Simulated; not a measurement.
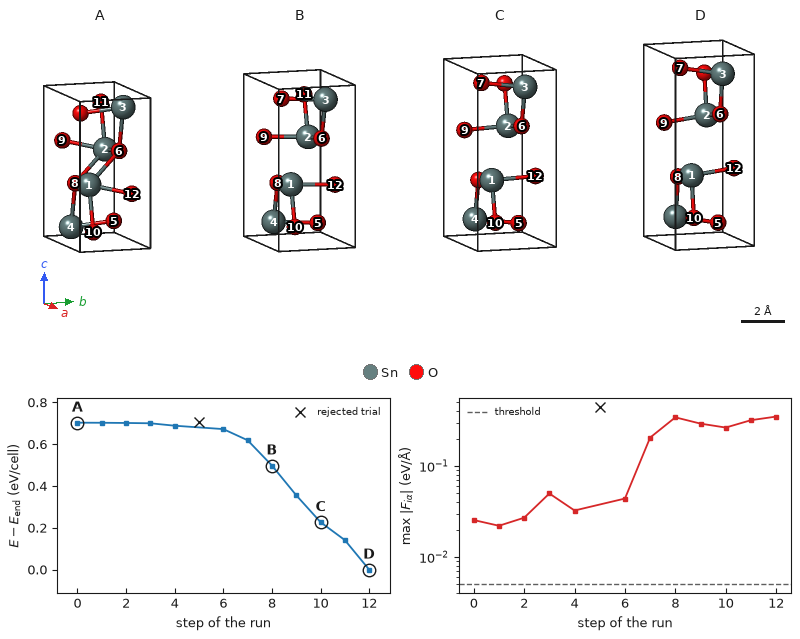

Frames of a relaxation of solid SnO$_{2}$ (set up in Pnma), marked on the history of the run. A ball-and-stick model of the cell of the calculation, seen slightly off an axis.

Computed with DFT r2SCAN, scalar-relativistic, plane waves, PAW. Set-up: plane-wave cutoff 500 eV; k-point mesh 6 × 8 × 4; occupations gaussian; smearing width 0.02 eV; no spin polarisation; cell and atoms relaxed; force threshold 0.005 eV/Å; at most 80 steps.

What happens along the run?

The run was cut off at its time limit before the relaxation converged, so the last structure is only a point on the way. Over 11 accepted moves (12 points after the start) the energy falls by 0.703 eV per cell of the calculation. The largest force component goes from 0.026 to 0.35 eV/Å. The pressure goes from −0.18 to −0.89 GPa. The line search rejected the trial step at point 5 of the run, counted from 0. The largest moves relative to the cell, 0.65 Å, are those of Sn1, Sn2, Sn3 and Sn4. Sn1 goes along [3 0 −1]. By element the largest moves are Sn 0.65 Å, O 0.55 Å. Cell: a 5.228 → 4.572 Å (−12.5 %), b 3.518 → 3.940 Å (+12.0 %), c 7.185 → 9.147 Å (+27.3 %). Volume +24.7 %. Some distances before and after: Sn1–O6 2.390 → 3.620 Å, Sn1–O10 2.258 → 2.001 Å, Sn1–O12 2.091 → 2.042 Å, Sn1–O8 2.015 → 1.967 Å. Near contacts open, among them: Sn1–O6 (2.39 → 3.62 Å), Sn2–O8 (2.39 → 3.62 Å), Sn3–O10 (2.39 → 3.62 Å), Sn4–O11 (2.39 → 3.62 Å). Among the angles between lasting bonds that change: Sn4–O5–Sn4 114.5° → 149.4°, O5–Sn4–O5 114.5° → 149.4°, O7–Sn4–O8 122.9° → 152.0°. The space group stays Pnma (No. 62). Cost: 8.4 min on 2 threads of Intel(R) Xeon(R) Platinum 8259CL CPU @ 2.50GHz (Skylake/Cascade Lake), with other jobs on the host, peak memory 1 GiB. From step 0 to 8: Sn atoms move most (0.29 Å), volume +12.7 %, energy −0.205 eV per cell of the calculation. From step 8 to 10: Sn atoms move most (0.18 Å), volume +8.8 %, energy −0.271 eV per cell of the calculation. From step 10 to 12: Sn atoms move most (0.21 Å), volume +1.6 %, energy −0.227 eV per cell of the calculation.
